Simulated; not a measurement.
## Electronic structure of Al2O3 in real space

```yaml
crystal:
  lattice:
    - [2.96265, 0.00000, 0.00000]
    - [-1.48132, 2.56573, 0.00000]
    - [0.00000, 0.00000, 7.35487]
  atoms:
    - { symbol: Al, position: [0.00000, 0.00000, 0.27446] }
    - { symbol: Al, position: [0.00000, 0.00000, 0.72554] }
    - { symbol: O, position: [0.33333, 0.66667, 0.19529] }
    - { symbol: O, position: [0.66667, 0.33333, 0.80471] }
    - { symbol: O, position: [0.00000, 0.00000, 0.50000] }
```

Space group P-3m1; a cell that goes back to a database of computed crystals (as listed there, or changed since), not necessarily the ambient phase.

Method: DFT LDA, scalar-relativistic, plane waves, PAW.

The density is the valence pseudo-density of a PAW calculation; it isn't the true density close to the nuclei.

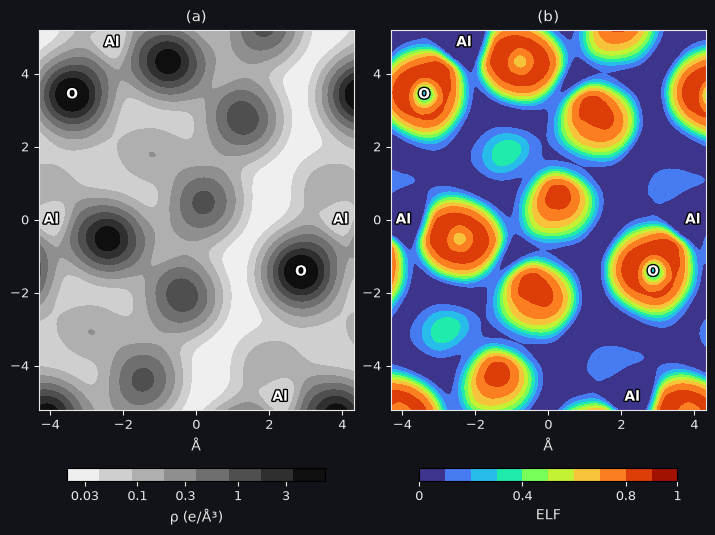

Figure 1. (a) valence electron density; (b) ELF on the (111) plane of the conventional cell.

What does the map show?

- Atoms in the plane: Al and O.
- Atoms just off the plane (Al, 0.7 Å away and O, 0.3 Å away) can leave unmarked features too.
- Al–O (1.81 Å): the density is about 0.71 e/Å³ at the midpoint; the ELF peaks at about 0.85 in the valence shell of O, 0.7 Å from its nucleus, and is about 0.85 at the midpoint.
- Between the atoms the lowest density in this plane is 0.02 e/Å³.
- The ELF also peaks beside O, away from the bonds: lone-pair regions.

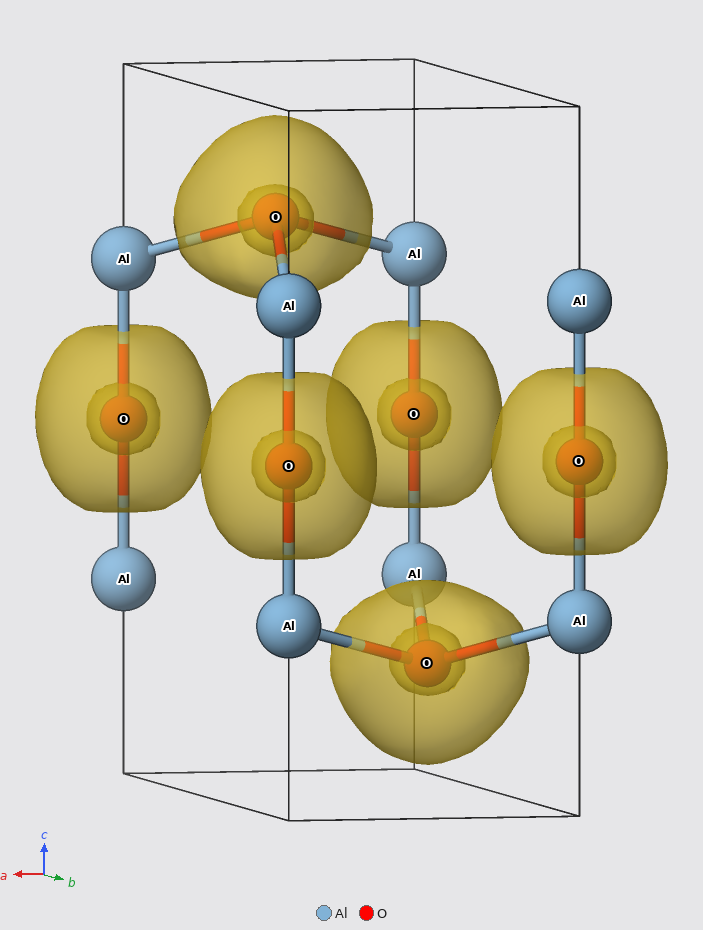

Figure 2. Isosurface of the electron localisation function at 0.7 (yellow), seen at an oblique angle. Core shells and regions of very low density are left out. Sticks mark near contacts.

Identify the bonds, lone pairs and shells in this picture.

At this value the surface marks out three regions on O in which the atom's valence shell and bonds are merged, counted in one cell of 5 atoms. Regions shared between cells count once.


Al–O (1.66 Å): the ELF peaks at about 0.85 in the valence shell of O, 0.7 Å from its nucleus, and is about 0.80 at the midpoint.

Does the calculation make it a metal, or give it a gap?

It is gapped, with a Kohn–Sham gap of 2.5 eV at the computed k-points (the band edges may lie off the mesh, which would make the gap smaller).

A run of the LDA single point behind this (5 atoms in its input) took 9.2 s of wall time on one thread of Intel Xeon at 2.5 GHz (Skylake/Cascade Lake), with a peak memory of 0.35 GiB. The command was `dft run input.yaml --threads 1 --pin off --max-ram 2560MiB --backend cpu --events-out ev --progress --plain --runs-dir out`. The host was shared with other jobs. The program was a development build.
